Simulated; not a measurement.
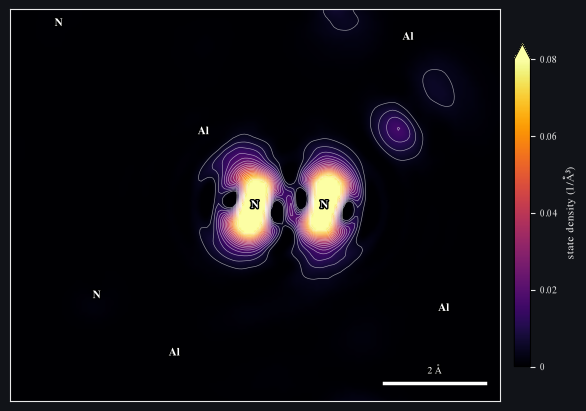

The picture shows: Interstitial N in AlN (48-site supercell, relaxed). Density of the Kohn–Sham states between +0.20 and +0.37 eV from the Fermi level (set midway between the highest filled and lowest empty level), scaled to one electron: a map on a plane through the defect site (centre) and two of its neighbours; periodic copies of the defect may show near the edges.

Host space group P6_3/mmc; k mesh 2×2×2, Gaussian smearing of 0.05 eV; spin-polarised. The N atom has relaxed 1.2 Å away from where it was put; distances are from its end position. The host cell comes from a database of computed structures, not from a measurement. Periodic copies of the defect are only 7.1 Å apart, so its states may overlap. The defect started at one place with small seeded moments; other sites and spin states weren't tried.

Computed with DFT PBE, scalar-relativistic, plane waves, PAW.

In a PAW calculation such maps are meaningful between the atoms, not at the nuclei.

> Is this a localised defect state, and where does it sit?

The state is localised: about 90 % of it stands above the even share that like atoms far from the site hold, and about 65 % lies on the two atoms within 1.7 Å of the site, out of 49. The largest shares are on the N atom at the site (30 %), one N atom 1.4 Å from the site (30 %), one N atom 2.5 Å from the site (under 10 %) and one N atom 3.6 Å from the site (under 10 %).
- Shares are sums over atomic cells sized by the Bader volumes.
- Projected on a minimal set of atomic orbitals, a measure other than the cells, its character is N 2p (90 %).
- The window holds 1 spin-orbital, empty, all of one spin.
- The perfect supercell's gap on this k mesh is 3.3 eV (semilocal functionals narrow gaps, and a coarse mesh can miss the band edges).

Run times: 4 timed runs behind this (inputs of 48 to 49 atoms) took 5.2 s to 4.9 min of wall time each, on 4 threads of Arm Neoverse V1. Launch command: `dft run input.yaml --threads 4 --pin off --max-ram 10240MiB --backend cpu --events-out ev --progress --plain --runs-dir out`. The machines were shared with other jobs. The program was a development build.
